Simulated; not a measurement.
Single-point calculation of BP (part 2 of 2)

BP (F-43m, 2 atoms in the cell); DFT, r2SCAN, plane waves, PAW, spin-polarised; cutoff 500 eV, 8×8×8 k-mesh, Fermi–Dirac smearing of 0.15 eV, collinear spins. The structure derives from an entry of the Crystallography Open Database.

Geometry of the input (Å; fractional positions):
```
0.0000  2.2677  2.2677
2.2677  0.0000  2.2677
2.2677  2.2677  0.0000
B  0.0000  0.0000  0.0000
P  0.7500  0.7500  0.7500
```

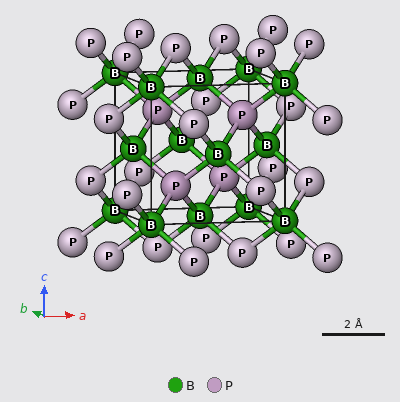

*The input geometry (ball-and-stick view of the cell 4 times as large as that of the calculation, set on its symmetry axes, seen slightly off an axis; neighbours outside the cell are drawn fainter). An atom can appear more than once, as a periodic image.*

```
WARN: the starting moments were not kept: the SCF closed with an absolute magnetisation of 1.6e-6 μB, where they sum to 2 μB in size (2 sites). That is at most 0.1 of that sum. Measured as dr2_m measures the in/out step, that magnetisation stands 5.1e-13 eV from none, at or under the dr2_threshold of 1.0e-7 eV: it is no larger than a step whose dr2_m would equal this threshold. The system may hold no moment; this SCF shows only that its start led to no more than that. To try another start: raise the starting moments (crystal.atoms[].spin, magnetization.per_species, magnetization.initial_magnetization, or on a non-collinear deck that types none of these the spinor_matrix: blocks that start its atoms; where the total moment is fixed, keep their sum and leave initial_magnetization as it is; typed ones take the place of any that the run laid by itself, positive ones on a crystal's lanthanoids without a Hubbard term where scf.initial_density.shell_occupations: [] is typed) or, if the notice of its spin-set hold's release reads "site moments contracting" or "site moments show no strong build", lengthen the hold (scf.mixing.spin_hold: { on: { confirm: 4 } }). Each may lead to a state that holds a moment. A second SCF, from the converged charge density, with the starting moments and any scf.initial_density.shell_occupations laid on it anew, would have followed, and was not run: the deck does not ask for one (magnetization.retry_lost_moments is false, the default). To let it run, set magnetization.retry_lost_moments: true and run the deck again, where that key's refused combinations let it; where memory then withholds it, that run's warning says so.
this state was not tested for a lower state beside it, because the mixer in use, unlike msr1, does not test its closes by its own steps (another_mixer; see scf.mixing.algorithm and scf.lower_state_search)
SCF converged after 17 iterations
Magnetization: -0.0000 μB (4.0000 up, 4.0000 down)
Absolute magnetization: 0.0000 μB (∫|ρ↑−ρ↓|, with the PAW one-centre terms)
Spin contamination: 0.0000 ħ² per cell (⟨S²⟩ above its minimum at these occupations)
Per-site moments (μB) at R_I (Å): [(1.2141052841523841e-8, 0.8101077720239318), (6.077864941171152e-7, 0.8101077720239318)]
Free energy (F): -916.651775 eV
Harris-Foulkes:  -916.651775 eV  (|F-HF|=1.23e-11)
Internal energy: -916.651377 eV  (E = F + TS)
E sigma→0 (E₀):  -916.651576 eV
Entropy (-TS):   -0.000398 eV (-0.199 meV/atom)
Fermi energy:    9.902656 eV
--- Per-component energies (eV) ---
  E_band       = 19.074893
  E_kinetic    = 122.296012
  E_local      = -74.235790  (includes V_loc(G=0)·N_el)
  E_nonlocal   = 51.013269
  E_hartree    = 17.104348
  E_xc         = -128.877124
  E_vxc        = -111.171509  (∫ρ·V_xc dr)
  E_paw        = -618.187299  (= ΣΔE_a)
  E_vpaw       = -8.120669  (= ΣTr[D̂ρ^β])
  E_aug_tail   = 0.000007  (compensation charges beyond the density's cutoff)
  E_vtau       = 5.084878  (kinetic-family band-sum trace: ∫τ·v_τ [+ j·A + Jᵃ·Aᵃ] dr)
  E_ewald      = -285.653462
  E_core_change = -0.111338  (= ΣΔE_core)
  E_smearing   = -0.000398  (= −TS)
  E_closure    = 0.000000  (closes the sum)
  Σ components = -916.651775   (vs F -916.651775, Δ=0.00e0)
--- Forces (eV/Å), atoms counted from 1 ---
  atom   1  B     -0.00000000     0.00000000     0.00000000
  atom   2  P      0.00000000    -0.00000000    -0.00000000
  max |Σ_I F_I| component: 4.07e-16 eV/Å
--- Stress (GPa, compression-positive) ---
        0.144089       0.000000      -0.000000
       -0.000000       0.144089       0.000000
       -0.000000       0.000000       0.144089
  P = ⅓ Tr σ = 0.1441 GPa (1.441 kbar)
--- Band table (eV; the first three rows and the last of 58) ---
  k-point 0 ↑: bands = ["-7.0541", "9.2396", "9.2396", "9.2396", "12.8451", "12.8451", "12.8451", "17.2474", "21.6730"]
  k-point 1 ↑: bands = ["-6.7579", "7.2796", "8.7843", "8.7843", "13.4582", "13.4771", "13.4771", "18.0705", "20.8867"]
  k-point 2 ↑: bands = ["-5.8899", "4.1245", "8.0502", "8.0502", "13.5712", "14.2937", "14.2937", "19.6213", "20.6651"]
  k-point 28 ↓: bands = ["-1.5982", "0.6073", "3.2927", "3.4952", "14.9863", "16.4106", "17.0347", "17.1334", "22.8872"]
```

### File rho_z.tsv
```
# z_ang	rho[e/angstrom^3]	rho_spin[e/angstrom^3]
# format = dft-planar-average/11
# lattice	0.000000000	2.267713650	2.267713650
# lattice	2.267713650	0.000000000	2.267713650
# lattice	2.267713650	2.267713650	0.000000000
# sites	2
# site	5	0.000000000	0.000000000	0.000000000
# site	15	3.401570475	3.401570475	3.401570475
0.000000	4.507812e-1	4.180862e-8
0.133626	4.019345e-1	-3.508119e-9
0.267253	3.550663e-1	-5.962532e-8
0.400879	3.130401e-1	-1.231851e-7
0.534505	2.766057e-1	-1.743038e-7
0.668132	2.467669e-1	-1.952295e-7
0.801758	2.248638e-1	-1.871796e-7
0.935384	2.117371e-1	-1.635874e-7
1.069010	2.074156e-1	-1.346031e-7
1.202637	2.114071e-1	-1.026243e-7
1.336263	2.228368e-1	-6.924853e-8
1.469889	2.400201e-1	-4.074258e-8
1.603516	2.602742e-1	-2.418203e-8
1.737142	2.805262e-1	-2.343235e-8
1.870768	3.000248e-1	-3.474498e-8
2.004395	3.225960e-1	-4.443227e-8
2.138021	3.527465e-1	-4.369150e-8
2.271647	3.903935e-1	-3.709173e-8
2.405274	4.321411e-1	-2.354458e-8
2.538900	4.740681e-1	1.065385e-8
2.672526	5.097168e-1	6.487278e-8
2.806152	5.288812e-1	1.087545e-7
2.939779	5.235388e-1	1.130374e-7
3.073405	4.946408e-1	8.302034e-8
```

### File v_z.tsv
```
# z_ang	v_es[eV]	v_tot_up[eV]	v_tot_dn[eV]
# format = dft-planar-average/11
# xc	r2scan
# density_cutoff_ev	2000
# datasets	B=:simpson_from_first_knot:soft:shift=0	P=:simpson_from_first_knot:soft:shift=0
# lattice	0.000000000	2.267713650	2.267713650
# lattice	2.267713650	0.000000000	2.267713650
# lattice	2.267713650	2.267713650	0.000000000
# sites	2
# site	5	0.000000000	0.000000000	0.000000000
# site	15	3.401570475	3.401570475	3.401570475
0.000000	-5.373280e0	-1.865320e1	-1.865320e1
0.133626	-2.701424e0	-1.534869e1	-1.534870e1
0.267253	8.867203e-1	-1.103859e1	-1.103859e1
0.400879	4.100337e0	-7.139909e0	-7.139916e0
0.534505	6.365388e0	-4.260623e0	-4.260638e0
0.668132	8.048150e0	-1.971173e0	-1.971185e0
0.801758	9.211743e0	-2.573835e-1	-2.573894e-1
0.935384	9.890179e0	6.931659e-1	6.931539e-1
1.069010	1.010782e1	9.479303e-1	9.479198e-1
1.202637	9.879844e0	6.849673e-1	6.849619e-1
1.336263	9.198711e0	-1.486172e-1	-1.486252e-1
1.469889	8.069279e0	-1.553585e0	-1.553589e0
1.603516	6.291320e0	-3.702621e0	-3.702620e0
1.737142	3.860288e0	-6.628120e0	-6.628123e0
1.870768	1.024700e0	-1.009433e1	-1.009433e1
2.004395	-1.773848e0	-1.369534e1	-1.369535e1
2.138021	-4.241358e0	-1.707443e1	-1.707444e1
2.271647	-5.782472e0	-1.948778e1	-1.948779e1
2.405274	-6.525755e0	-2.091061e1	-2.091062e1
2.538900	-7.222941e0	-2.189635e1	-2.189636e1
2.672526	-7.283797e0	-2.183792e1	-2.183792e1
2.806152	-6.739966e0	-2.098253e1	-2.098253e1
2.939779	-6.580374e0	-2.052279e1	-2.052279e1
3.073405	-6.501909e0	-2.018415e1	-2.018415e1
```

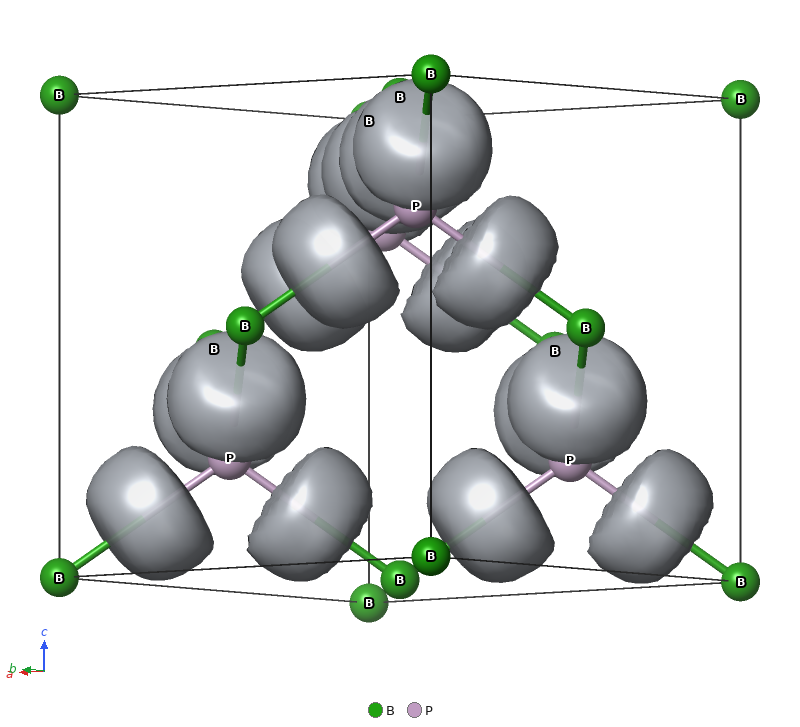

*Isosurface of the ELF at 0.75 (grey), seen at an oblique angle. Only the valence region is drawn (cores and ρ < 0.01 e/Å³ removed). Sticks mark near contacts. The outline is the cell set on symmetry axes.*

In a PAW calculation such maps are meaningful between the atoms, not at the nuclei.

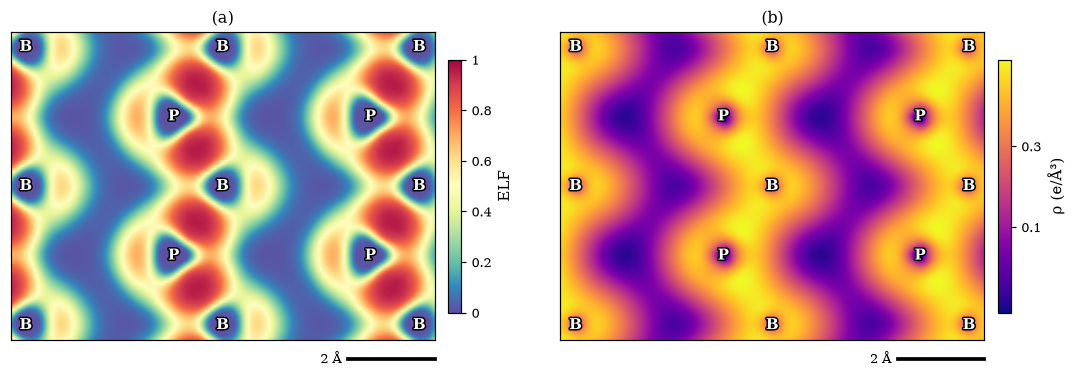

*(a) electron localisation function; (b) valence electron density on the (101) plane of the conventional cell.*

Away from the nuclei the density in this plane falls to 0.04 e/Å³ at its lowest.

### Key numbers

```json
{"quantity": "outcome", "value": "converged"}
{"quantity": "space group (tolerance 0.01 Å)", "value": "F-43m (216)"}
{"quantity": "electrons treated", "value": "8"}
{"quantity": "free energy", "value": "−916.6518 eV"}
{"quantity": "Fermi energy", "value": "9.903 eV"}
{"quantity": "net moment of the cell", "value": "0.00 μB"}
{"quantity": "integrated absolute moment", "value": "0.00 μB"}
{"quantity": "pressure", "value": "0.14 GPa"}
{"quantity": "largest force (length of the vector)", "value": "under 0.001 eV/Å"}
{"quantity": "wall time", "value": "2.5 s (CPU time 9.2 s)"}
{"quantity": "peak memory", "value": "0.32 GiB"}
```

### Remarks

Settings noted for this run: scf.occupations.method = "fermi_dirac", scf.occupations.width = 0.15, magnetization = {"spin_polarized": true}, hamiltonian.pseudopotentials = {"kind": "paw", "source": "dft"}. The program warns: the cutoff is below the recommended one; starting moments were lost or changed; no lower state was ruled out.

Hardware used: 4 threads of Arm Neoverse V2. The host was shared, and the program was a development build.
